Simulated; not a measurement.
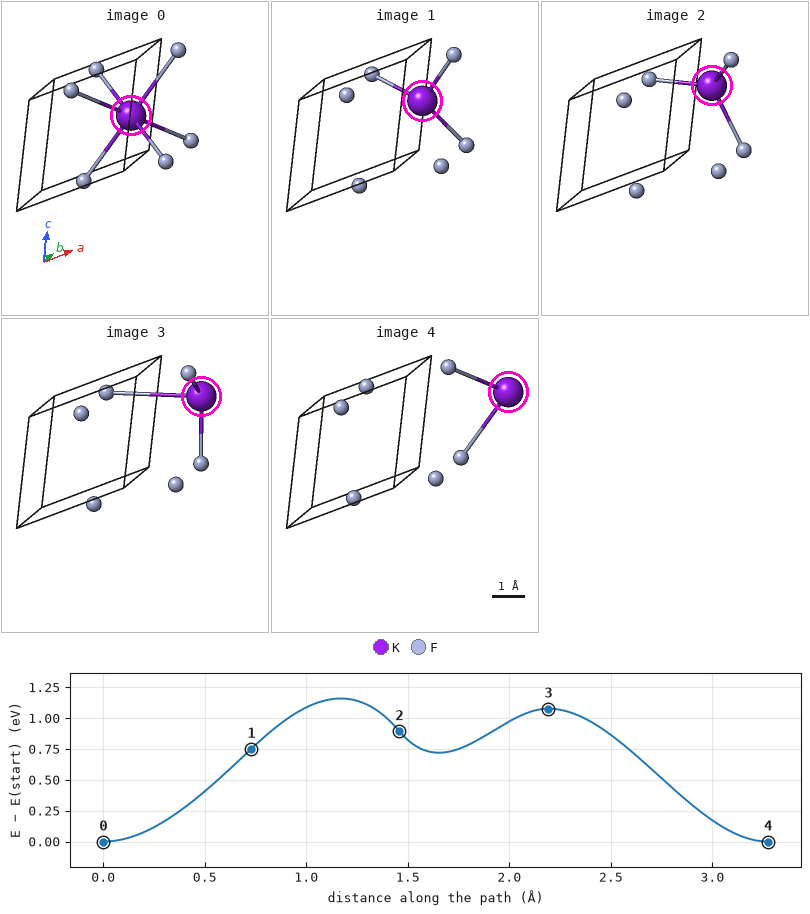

A search for the minimum-energy path of a 2-atom cell of KF (set up in Fm-3m) by the nudged elastic band. Images are numbered from 0 (start) to 4 (end). Style: ball-and-stick. Shown: the reduced simulation cell (origin moved), slightly off an axis. The moving atom is ringed, with any periodic copies. Lengths and directions refer to the drawn axes. Bonds to atoms that aren't drawn are left out.

These are results of DFT, PBE, PAW with the program's default frozen-core files, scalar-relativistic, not measurements.

The input:
```yaml
crystal:
  lattice:
    - [0.0, 2.67185, 2.67185]
    - [2.67185, 0.0, 2.67185]
    - [2.67185, 2.67185, 0.0]
  atoms:
    - { symbol: K, position: [0.0, 0.0, 0.0] }
    - { symbol: F, position: [0.5, 0.5, 0.5] }
kpoints:
  mp_grid: { grid: [7, 7, 7] }
scf:
  occupations: { method: fermi_dirac, width: 0.02 }
hamiltonian:
  xc: pbe
  pseudopotentials: { kind: paw }
output:
  forces: true
neb:
  images: 3
  f_tol: 0.05
  max_iterations: 40
  relax_end_points: true
  final_atoms:
    - { symbol: K, position: [1.0, 0.0, 0.0] }
    - { symbol: F, position: [0.5, 0.5, 0.5] }
```

Run as
```bash
dft run input.yaml --threads 4 --pin off --max-ram 4096MiB --backend cpu --events-out ev --progress --plain --runs-dir out
```

Question: Read off the barrier and say what moves.

Answer: The K atom travels furthest, 3.78 Å from end to end, along +a, on a path that bends up to 0.66 Å away from the straight line. At the highest image its nearest neighbour (F) is 2.18 Å away, against 2.67 Å at the start, and the surrounding atoms stand up to 0.47 Å off the mean of their end positions. The barrier is about 1.08 eV in both directions, with image 3 at the top; the ends have the same energy. The band converged in 12 iterations. The largest component of the band force went from 9.8e-09 to 0.037 eV/Å. The climbing image converged on the top of the path.

The run took 3.1 min on 4 threads of Arm Neoverse V1 (shared host), peak memory 0.86 GiB.
